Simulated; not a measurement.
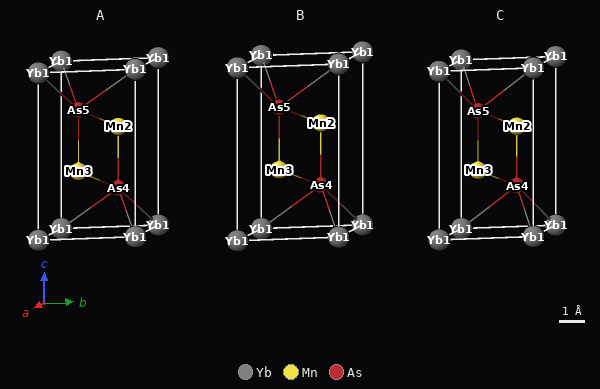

3 geometries from one relaxation of a crystal of YbMn2As2 (set up in P-3m1), in shuffled order. A ball-and-stick model of the cell of the calculation, seen slightly off an axis.

All numbers below come from DFT PBE, scalar-relativistic, plane waves, PAW. (plane-wave cutoff 420 eV; k-point mesh 9 × 9 × 6; occupations gaussian; smearing width 0.05 eV; collinear spin; cell and atoms relaxed; force threshold 0.005 eV/Å; at most 80 steps)

**Order the frames from highest to lowest energy.**

B, A, C. They are steps 0, 1, 6, at +96.2 meV per atom, +24.9 meV per atom relative to the last. After 4 accepted moves (6 points after the start) the energy has fallen by 96.2 meV per atom. The largest force component goes from 0.1 to 0.0036 eV/Å. The pressure goes from −6.16 to −0.02 GPa. The line search rejected the trial step at point 2 of the run, counted from 0. The SCF was repeated once at an unchanged geometry on a basis and grid sized afresh for the cell, which shifted the energy by 0.7 meV per atom at most. The largest moves relative to the cell, 0.023 Å, are those of Mn2 and Mn3. Mn2 goes along −c. By element the largest moves are Mn 0.023 Å, As 0.021 Å. Yb stays in place. The volume changes by −15.4 %, with a = b 4.240 → 3.952 Å (−6.8 %), c 6.987 → 6.809 Å (−2.6 %). Some distances before and after: Mn2–Mn3 2.967 → 2.780 Å, Mn2–As5 2.588 → 2.424 Å, Yb1–As4 3.048 → 2.901 Å, Mn2–As4 2.515 → 2.407 Å. Among the angles between lasting bonds that change: As4–Yb1–As4 88.1° → 85.9°, As4–Yb1–As5 91.9° → 94.1°. The space group stays P-3m1 (No. 164). The run may lie on a higher electronic state than the lowest, so the end point isn't shown to be the ground-state structure. Cost: 98 s on 8 threads of Arm Neoverse V1, with other jobs on the host, peak memory 1 GiB.

Limits of the set-up: 4f states are treated without a Hubbard U.
